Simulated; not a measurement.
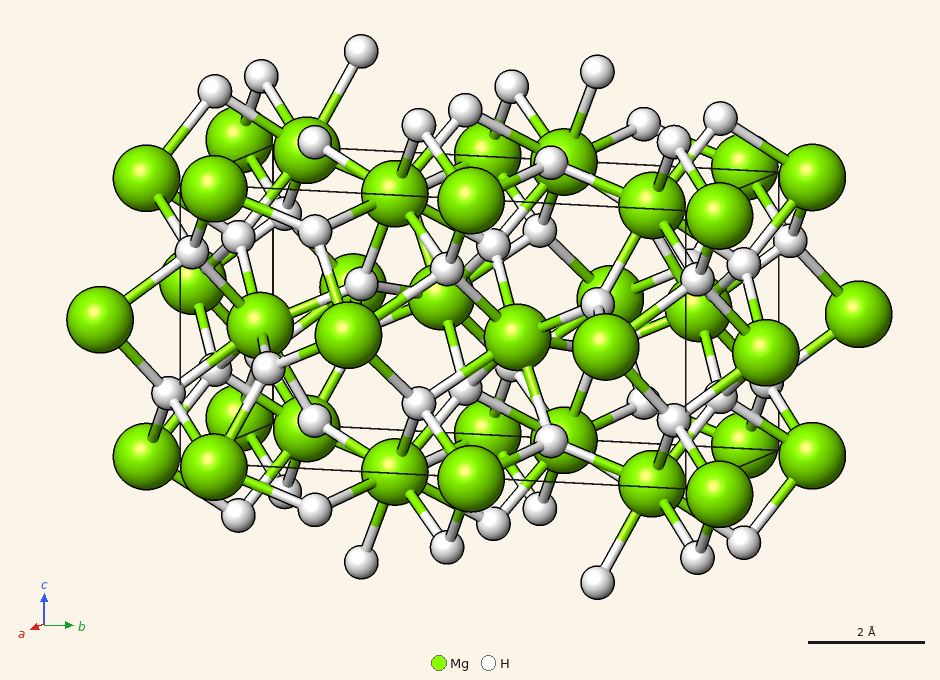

We look at a ball-and-stick model of the crystal slightly off an axis. Atoms at the boundary of the conventional unit cell (the box) are drawn once for each face, edge or corner they touch. Periodic images bonded to atoms of the box are shown as well.

MgH2, space group Pbca (No. 61), a = 4.742 Å, b = 9.294 Å, c = 4.869 Å, α = 90.00°, β = 90.00°, γ = 90.00°. The structure comes from a structure listed in the Materials Project. Earlier steps of the study may have refined or changed the cell and positions. It went into a calculation with the program.

This one geometry was computed with an electronic-structure code (DFT, plane waves, PAW) at four levels of theory: PBE, PBE0, HSE06 and r2SCAN. It was relaxed beforehand with r2SCAN.

How does the band gap change with the level of theory?

PBE: a gap of 2.03 eV, direct; r2SCAN: a gap of 2.59 eV, direct; HSE06: a gap of 2.96 eV, direct; PBE0: a gap of 3.67 eV, direct.

Collect the results in a table.

| level | cutoff (eV) | k-mesh of the run's cell | gap (eV) | pressure (GPa) |
| --- | --- | --- | --- | --- |
| PBE | 420 | 6×4×6 | 2.03 | 1.2 |
| PBE0 | 420 | 4×2×4 | 3.67 | 0.1 |
| HSE06 | 420 | 4×2×4 | 2.96 | 0.1 |
| r2SCAN | 500 | 6×4×6 | 2.59 | 0.0 |

Gaps are taken on the k-mesh, the band path or extra points of each run.

Wall time of the runs with 24 atoms in the input: r2SCAN single point, 11 s; PBE band structure, 21 s; HSE06 single point, 56 s; PBE0 single point, 63 s. They ran on one NVIDIA H100 GPU, with 4 threads of AMD EPYC 7R13 (Zen 3). This isn't a like-for-like benchmark. The hosts were shared, and the program was a development build.
